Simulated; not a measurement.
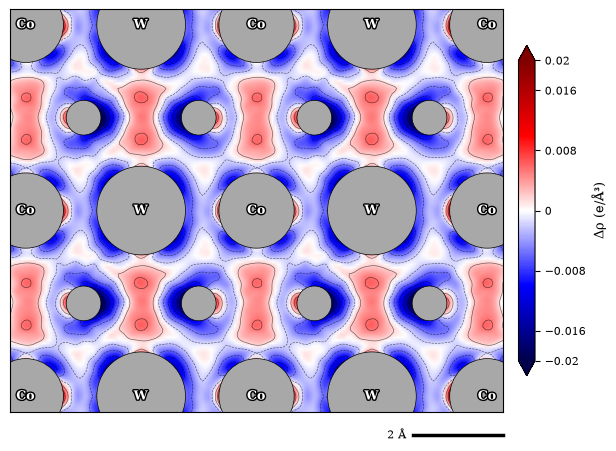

Co3W. Difference of the valence pseudo-densities of two functionals at the same geometry, on the (100) plane of the calculation cell: one of PBEsol and r2SCAN less the other.

Space group P6₃/mmc; spin-polarised.

Both computed with an electronic-structure code (plane waves, PAW), on the same k-point mesh. Grey discs cover the atomic cores.

Q: Which was subtracted from which, and what does the map show?

A: It is r2SCAN less PBEsol. Against PBEsol, r2SCAN gives less density around Co (−0.005 e/Å³ on average at 1.0 Å from the nucleus) and less density around W (−0.006 e/Å³ on average at 1.1 Å from the nucleus).

Of two timed runs behind this (inputs of 8 atoms), the shorter needed 3 min of wall time and the longer 7.6 min, on 2 threads of AMD EPYC (Zen 3). The hosts were shared with other jobs. The program was a development build.
